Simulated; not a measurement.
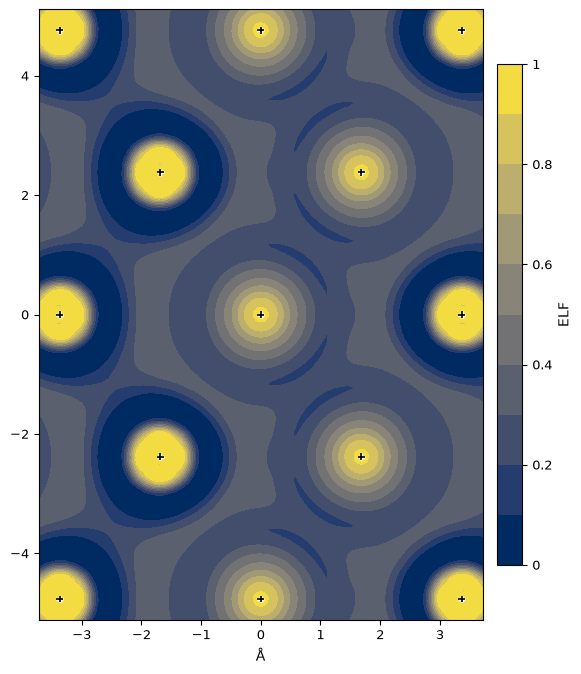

The ELF on a plane through atoms (crosses mark nuclei in the plane).

Level of theory: DFT PBE, scalar-relativistic, plane waves, PAW.

Candidates:
A. LiCd, a = 6.74 Å, b = 6.74 Å, c = 6.74 Å, α = 90.00°, β = 90.00°, γ = 90.00°. Space group Fd-3m; a cell that goes back to a database of computed crystals (as listed there, or changed since), not necessarily the ambient phase.
B. NbCo$_{2}$, a = 6.29 Å, b = 6.29 Å, c = 6.29 Å, α = 90.00°, β = 90.00°, γ = 90.00°. Space group Fd-3m; computed pressure about 74 GPa in this cell; computed without spin polarisation.

Q: Which system is this?

A: Candidate A: LiCd on the (110) plane of the conventional cell, which holds Li and Cd. Li–Li (2.92 Å): the ELF is about 0.20 at the midpoint; no localised pair shows between them. Li–Cd (2.92 Å): the ELF is about 0.30 at the midpoint; no localised pair shows between them.

Time and hardware: two timed runs behind this (inputs of 4 to 6 atoms) took 6.1 s of wall time each, on 1 to 2 threads of Intel Xeon Platinum 8581C (Emerald Rapids). The hosts were shared, so the times are rough. The program was a development build.
